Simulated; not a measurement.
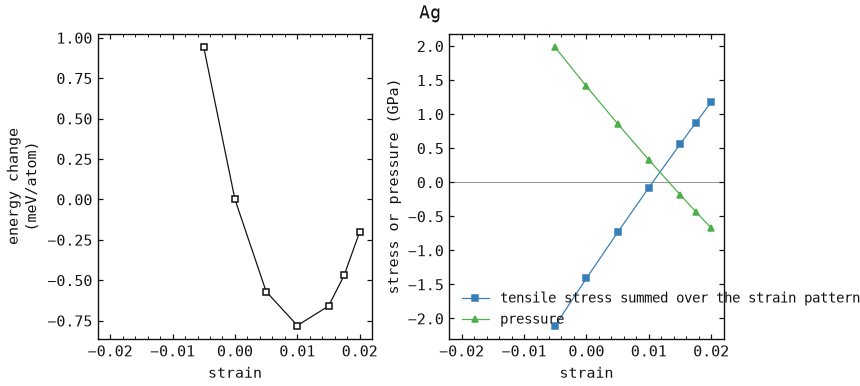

The figure shows the energy change, tensile stress summed over the strain pattern and pressure against strain for Ag, space group Fm-3m (No. 225).

The given structure:
```xyz
1
Lattice="0.0000 2.0431 2.0431 2.0431 0.0000 2.0431 2.0431 2.0431 0.0000" Properties=species:S:1:pos:R:3 pbc="T T T"
Ag    0.0000    0.0000    0.0000
```

Method: homogeneous strain of a crystal along one Voigt pattern with engineering shear, fractional coordinates fixed, by plane-wave density functional theory with PAW datasets, free energies less that of the undisturbed cell, pressure positive in compression; scalar-relativistic. Level: r2SCAN, no spin polarisation.

- wave cutoff: 500 eV
- k mesh: 20×20×20
- occupations: Gaussian
- smearing width: 0.15 eV
- k shift: (0, 0, 0) (mesh steps)
- start: as given
- strain pattern: (0, 1, 0, 0, 0, 0) (xx yy zz yz xz xy with engineering shear)

The points at strain −0.0200, −0.0150 and −0.0100 are left out of the plot. What values does the calculation give there?

```tsv
strain	energy change (meV/atom)	tensile stress summed over the strain pattern (GPa)	pressure (GPa)
-0.0200	6.03	-4.316	3.819
-0.0150	3.94	-3.552	3.184
-0.0100	2.25	-2.816	2.571
```

Caveats: reference crystal is not relaxed.

Time and hardware: 10 of the runs behind this (r2SCAN single point) took 11 to 37 s of wall time each (median 34 s), on one thread of AMD EPYC 7R43 (Zen 3) or Intel Xeon at 2.5 GHz (Skylake/Cascade Lake). Launch command: `dft run input.yaml --threads 1 --pin off --max-ram 2560MiB --backend cpu --events-out ev --progress --plain --runs-dir out`. The hosts were shared with other jobs. The program was a development build.
